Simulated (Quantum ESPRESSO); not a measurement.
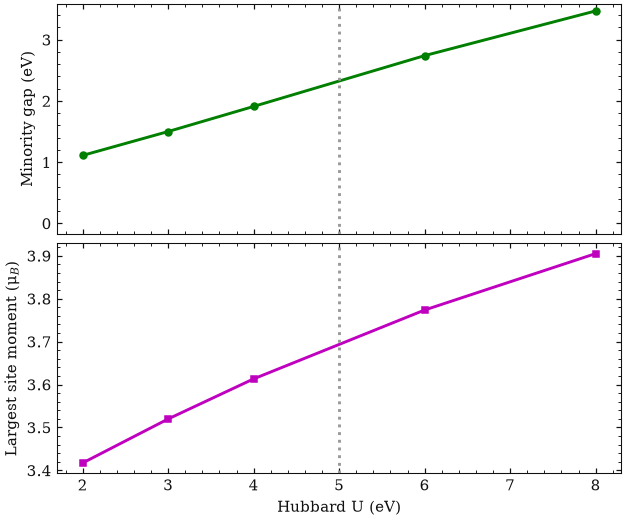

Band gap of the minority spin on the k mesh and largest site moment against U. The runs are half-metallic: the other spin has bands at the Fermi level. One run is left out (dotted line).

System: FeO2, space group R-3m, 3 atoms in the primitive cell; a = 2.992 Å, c = 14.763 Å (hexagonal axes). A Hubbard U on Fe d is varied; the state is ferromagnetic throughout. Quantum ESPRESSO 7.5; PBEsol, GBRV 1.5 PBEsol, collinear spin, ferromagnetic start, no spin-orbit coupling, 6×6×6 k mesh in the self-consistent step, 762 eV cutoff, Fermi-Dirac smearing of 0.05 eV.

| U (eV) | gap (eV) | moment (μB) |
| --- | --- | --- |
| 2 | 1.11 | 3.42 |
| 3 | 1.50 | 3.52 |
| 4 | 1.91 | 3.61 |
| 6 | 2.74 | 3.77 |
| 8 | 3.47 | 3.91 |

Q: Estimate the gap at U = 5 eV.

A: A parabola through the gapped points gives 2.32 eV; the run gives 2.33 eV and a moment of 3.70 μB.

The gap of the minority spin goes from 1.11 eV at U = 2 eV to 3.47 eV at U = 8 eV. It grows by about 0.40 eV for each eV of U. The largest site moment rises from 3.42 to 3.91 μB.

The k mesh is coarse, so the values aren't converged. A cell with one magnetic atom can't hold antiferromagnetic order, which such compounds often take. The cell comes from a database of computed structures, and whether it is the stable form of this composition wasn't checked. The size of a U depends on the program's projectors, so values don't carry over to other programs.

Cost: 6 timed runs behind this (inputs of 3 atoms) needed 2 to 2.2 min of wall time each (median 2.1 min), on 2 MPI ranks of Intel Xeon Platinum 8488C (Sapphire Rapids). The hosts were shared with other jobs.
